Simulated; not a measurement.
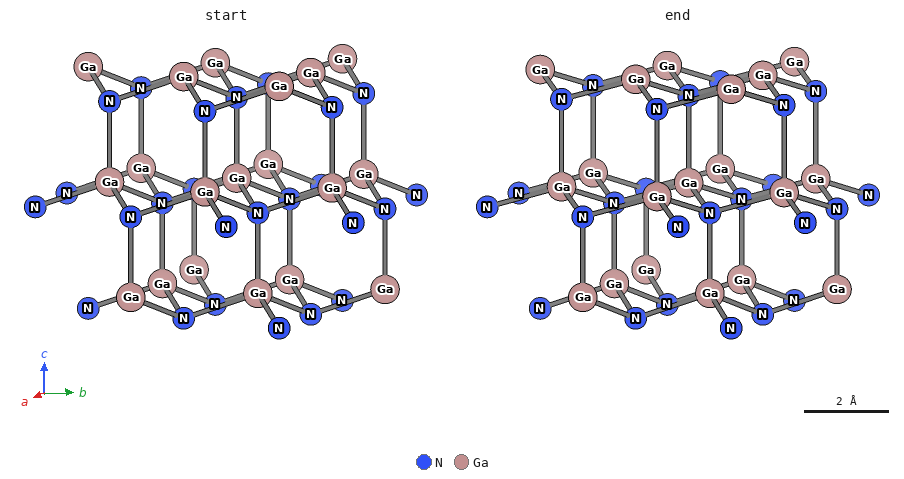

The structure of a slab of composition GaN (cut from the F-43m phase) before (left) and after (right) a constrained relaxation, at one scale.

Style: ball-and-stick. Shown: the atoms within 5.0 Å of the atom that moves most (axes of the 3 × 3 repeat of the cell, outlined in the plane, without the vacuum), slightly off an axis.

Case: clean slab, lower half held. The slab is the (1 1 1) face of GaN. 3 atoms are held fixed.

Level of theory: DFT PBEsol, scalar-relativistic, plane waves, PAW. (plane-wave cutoff 420 eV; k-point mesh 9 × 9 × 1; occupations gaussian; smearing width 0.05 eV; no spin polarisation; dipole correction; atoms relaxed in a fixed cell; force threshold 0.03 eV/Å; at most 70 steps)

What changed between the two?

Over 4 geometry steps the energy falls by 99.4 meV per cell of the calculation. The largest force component left free by the constraints goes from 1.5 to 0.017 eV/Å. The largest move is that of a Ga atom, 0.11 Å along the normal (−c). By element the largest moves are Ga 0.11 Å, N 0.05 Å. The lattice vectors keep their values. Near-neighbour distances that change, for instance: Ga–N 1.948 → 2.112 Å, Ga–N 1.948 → 1.911 Å. Among the angles between lasting bonds that change: Ga–N–Ga 109.5° → 112.6°, N–Ga–N 109.5° → 112.6°, N–Ga–N 109.5° → 106.3°.

Cost: a run of the PBEsol relaxation behind this (6 atoms in its input) took 28 s (wall time) on one thread of Intel Xeon 6975P-C (Granite Rapids), with a peak memory of 0.47 GiB. Command: `dft run input.yaml --threads 1 --pin off --max-ram 2560MiB --backend cpu --events-out ev --progress --plain --runs-dir out`. The host was shared, and the program was a development build.
